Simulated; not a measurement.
## Two runs on MgO

System: MgO (4 atoms in the cell).
Method of the first run: DFT r2SCAN, scalar-relativistic, plane waves, PAW, no spin polarisation.

The structure derives from a Materials Project entry. Text and figures count atoms from 1; the logs count them from 0 in places.

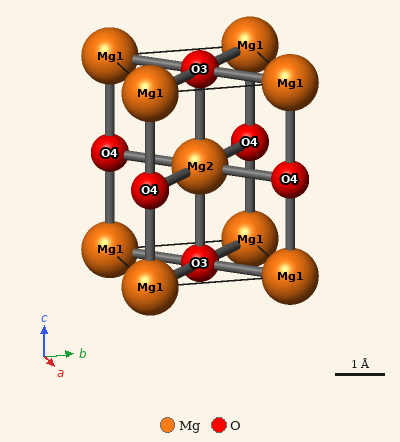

**Figure 1.** The structure as given in the input (ball-and-stick view of the cell of the calculation, seen slightly off an axis; atoms are numbered from 1 in the order of the input). Near neighbours in the crystal (not all of them lie inside the picture): Mg has 6 O at 2.06 to 2.11 Å; O has 6 Mg at 2.06 to 2.11 Å.

**The input, the first run**
```yaml
crystal:
  lattice:
    - [2.1125007393, 2.1125007393, 0.0]
    - [-2.1125007393, 2.1125007393, 0.0]
    - [0.0, 0.0, 4.1203138662]
  atoms:
    - { symbol: Mg, position: [0.0, 0.0, 0.0] }
    - { symbol: Mg, position: [0.5, 0.5, 0.5] }
    - { symbol: O, position: [0.5, 0.5, 0.0] }
    - { symbol: O, position: [0.0, 0.0, 0.5] }
basis:
  ecutwfc: 500
kpoints:
  mp_grid: { grid: [8, 8, 6] }
  band_path: { path: [VBM, CBM], npoints: 2 }
hamiltonian:
  xc: r2scan
scf:
  occupations: { method: gaussian, width: 0.02 }
output:
  forces: true
  stress: true
  eigenvalues: true
checkpoint:
  read: start.run
  write: ck
  compress: false
  write_wavefunctions: false
  write_every: 100000
```

Launched with:
```bash
dft run input.yaml --threads 1 --pin off --max-ram 2560MiB --backend cpu --events-out ev --progress --plain --runs-dir out
```

Hardware: 1 thread of Intel Xeon (Sapphire Rapids), 64 GiB of memory available, shared host.

**Output, shortened to warnings, some set-up lines, iterations and results (the first run)**
```
Basis set: ecut = 500 eV, 935 PW (Γ), exchange–correlation on 96×96×128 points (64 copies of the dense FFT grid, shifted against one another)
Symmetry: 32 space group operations
k-points: 60 of 384
Initial density: read from a saved state, or passed on in memory by an earlier SCF of this step, an earlier step, the calling program or the single point that the run made first
[...]
SCF iter   1: F=—  HF=-4996.656481 eV  |F-HF|=—  |Δ(HF+E_count)|=         —  Δρ=1.02e-6  dr2=2.33e-10  dr2_τ=4.73e-11  ethr=2.80e-8  ⟨swp⟩=4.0  Hψ=8554  notcnv=0
SCF iter   2: F=-4996.656481 eV  HF=-4996.656481 eV  |F-HF|=2.56e-10  |Δ(HF+E_count)|=   2.40e-8  Δρ=1.10e-6  dr2=3.05e-10  dr2_τ=7.75e-11  ethr=1.00e-12  ⟨swp⟩=5.1  Hψ=4379  …
SCF 1 converged in 2 iterations: F = -4996.656481 eV  dr2 = 3.05e-10
NSCF: frozen V_eff on 40 k-points
NSCF: frozen V_eff on 40 k-points
NSCF: frozen V_eff on 37 k-points
NSCF: frozen V_eff on 6 k-points
NSCF: frozen V_eff on 5 k-points
NSCF: frozen V_eff on 5 k-points
NSCF: frozen V_eff on 5 k-points
NSCF: frozen V_eff on 5 k-points
NSCF: frozen V_eff on 3 k-points
SCF converged after 2 iterations
Free energy (F): -4996.656481 eV
Harris-Foulkes:  -4996.656481 eV  (|F-HF|=2.56e-10)
Internal energy: -4996.656481 eV  (E = F + TS)
E sigma→0 (E₀):  -4996.656481 eV
Fermi energy:    10.815566 eV
--- Per-component energies (eV) ---
  E_band       = -618.082991
  E_kinetic    = 514.170557
  E_local      = -3191.007329  (includes V_loc(G=0)·N_el)
  E_nonlocal   = 285.126546
  E_hartree    = 1105.818029
  E_xc         = -206.804422
  E_vxc        = -298.421035  (∫ρ·V_xc dr)
  E_paw        = -911.918620  (= ΣΔE_a)
  E_vpaw       = -158.852479  (= ΣTr[D̂ρ^β])
  E_aug_tail   = 0.002018  (compensation charges beyond the density's cutoff)
  E_vtau       = 19.263263  (kinetic-family band-sum trace: ∫τ·v_τ [+ j·A + Jᵃ·Aᵃ] dr)
  E_ewald      = -2591.926962
  E_core_change = -0.116298  (= ΣΔE_core)
  E_smearing   = -0.000000  (= −TS)
  E_closure    = -0.000000  (closes the sum)
  Σ components = -4996.656481   (vs F -4996.656481, Δ=0.00e0)
--- Forces (eV/Å), atoms counted from 1 ---
  atom   1  Mg     0.00000000    -0.00000000     0.00000000
  atom   2  Mg     0.00000000    -0.00000000    -0.00000000
  atom   3  O      0.00000000    -0.00000000     0.00000000
  atom   4  O      0.00000000    -0.00000000    -0.00000000
  max |Σ_I F_I| component: 1.41e-28 eV/Å
--- Stress (GPa, compression-positive) ---
       -0.000747       0.000000      -0.000000
        0.000000      -0.000747      -0.000000
       -0.000000      -0.000000       6.022531
  P = ⅓ Tr σ = 2.0070 GPa (20.070 kbar)
```

The input of the second run differs as follows (lines with − go, lines with + come):
```diff
-basis:
-  ecutwfc: 500
-  band_path: { path: [VBM, CBM], npoints: 2 }
-  xc: r2scan
+  xc: revpbe
+  initial_density: { chi_scale: 0.1 }
-checkpoint:
-  read: start.run
-  write: ck
-  compress: false
-  write_wavefunctions: false
-  write_every: 100000
```

What does this change do to the results?

The total energies belong to different methods, so their difference says nothing on which is more stable or more accurate. The gap on the mesh goes from 5.77 to 4.96 eV. The pressure goes from 2.01 to 11.59 GPa. The functional changes from r2SCAN to revPBE. The plane waves at Γ go from 935 to 697.

**Output, shortened to warnings, some set-up lines, iterations and results (the second run)**
```
Basis set: ecut = 420 eV, 697 PW (Γ), exchange–correlation on 40×40×60 points (8 copies of the dense FFT grid, shifted against one another)
Symmetry: 32 space group operations
k-points: 60 of 384
Initial density: superposition of atomic densities (chi_scale 0.1, normalization cell, long waves kept (reshape's long-wave potential 0.00 eV rms))
[...]
SCF iter   1: F=—  HF=-4994.593899 eV  |F-HF|=—  |Δ(HF+E_count)|=         —  Δρ=7.41e-2  dr2=1.08e0  ethr=3.10e-3  ⟨swp⟩=5.8  Hψ=5053  notcnv=0
SCF iter   2: F=—  HF=-4994.494823 eV  |F-HF|=—  |Δ(HF+E_count)|=   9.91e-2  Δρ=2.99e-2  dr2=1.94e-1  ethr=3.10e-3  ⟨swp⟩=2.6  Hψ=2599  notcnv=0
SCF iter   3: F=—  HF=-4994.586387 eV  |F-HF|=—  |Δ(HF+E_count)|=   9.16e-2  Δρ=5.38e-3  dr2=6.70e-3  ethr=6.08e-4  ⟨swp⟩=2.5  Hψ=2237  notcnv=0
SCF iter   4: F=—  HF=-4994.592986 eV  |F-HF|=—  |Δ(HF+E_count)|=   6.60e-3  Δρ=4.47e-4  dr2=5.26e-5  ethr=2.09e-5  ⟨swp⟩=2.0  Hψ=2040  notcnv=0
SCF iter   5: F=—  HF=-4994.592861 eV  |F-HF|=—  |Δ(HF+E_count)|=   1.25e-4  Δρ=1.72e-4  dr2=6.27e-6  ethr=1.64e-7  ⟨swp⟩=2.0  Hψ=2160  notcnv=0
SCF iter   6: F=—  HF=-4994.592859 eV  |F-HF|=—  |Δ(HF+E_count)|=   2.67e-6  Δρ=2.99e-5  dr2=9.15e-8  ethr=3.13e-10  ⟨swp⟩=3.0  Hψ=5216  notcnv=0
SCF iter   7: F=-4994.592859 eV  HF=-4994.592859 eV  |F-HF|=2.60e-9  |Δ(HF+E_count)|=   6.14e-8  Δρ=3.39e-6  dr2=1.27e-9  ethr=2.86e-10  ⟨swp⟩=5.0  Hψ=5282  notcnv=0
SCF 1 converged in 7 iterations: F = -4994.592859 eV  dr2 = 1.27e-9
SCF converged after 7 iterations
Free energy (F): -4994.592859 eV
Harris-Foulkes:  -4994.592859 eV  (|F-HF|=2.60e-9)
Internal energy: -4994.592859 eV  (E = F + TS)
E sigma→0 (E₀):  -4994.592859 eV
Fermi energy:    10.954683 eV
--- Per-component energies (eV) ---
  E_band       = -575.162520
  E_kinetic    = 513.200474
  E_local      = -3186.417957  (includes V_loc(G=0)·N_el)
  E_nonlocal   = 284.451435
  E_hartree    = 1103.290431
  E_xc         = -211.533904
  E_vxc        = -270.557866  (∫ρ·V_xc dr)
  E_paw        = -905.593744  (= ΣΔE_a)
  E_vpaw       = -122.425424  (= ΣTr[D̂ρ^β])
  E_aug_tail   = 0.005043  (compensation charges beyond the density's cutoff)
  E_ewald      = -2591.926962
  E_core_change = -0.067674  (= ΣΔE_core)
  E_smearing   = -0.000000  (= −TS)
  E_closure    = 0.000000  (closes the sum)
  Σ components = -4994.592859   (vs F -4994.592859, Δ=0.00e0)
--- Forces (eV/Å), atoms counted from 1 ---
  atom   1  Mg     0.00000000    -0.00000000     0.00000000
  atom   2  Mg     0.00000000    -0.00000000    -0.00000000
  atom   3  O      0.00000000    -0.00000000     0.00000000
  atom   4  O      0.00000000    -0.00000000     0.00000000
  max |Σ_I F_I| component: 9.26e-29 eV/Å
--- Stress (GPa, compression-positive) ---
        9.486701      -0.000000      -0.000000
        0.000000       9.486701      -0.000000
       -0.000000      -0.000000      15.802934
  P = ⅓ Tr σ = 11.5921 GPa (115.921 kbar)
```

**The two runs side by side**

```csv
quantity,the first run,the second run
outcome,converged,converged
free energy per atom (eV),−1249.1641,−1248.6482
gap on the mesh (eV),5.77,4.96
pressure (GPa),2.01,11.59
largest force (eV/Å),0.000,0.000
irreducible k-points,60,60
plane waves at Γ,935,697
wall time (shared host),4.9 s,1.5 s
```

For the second run: The cell is under a pressure of 11.6 GPa at this level, so it is not at its equilibrium volume.
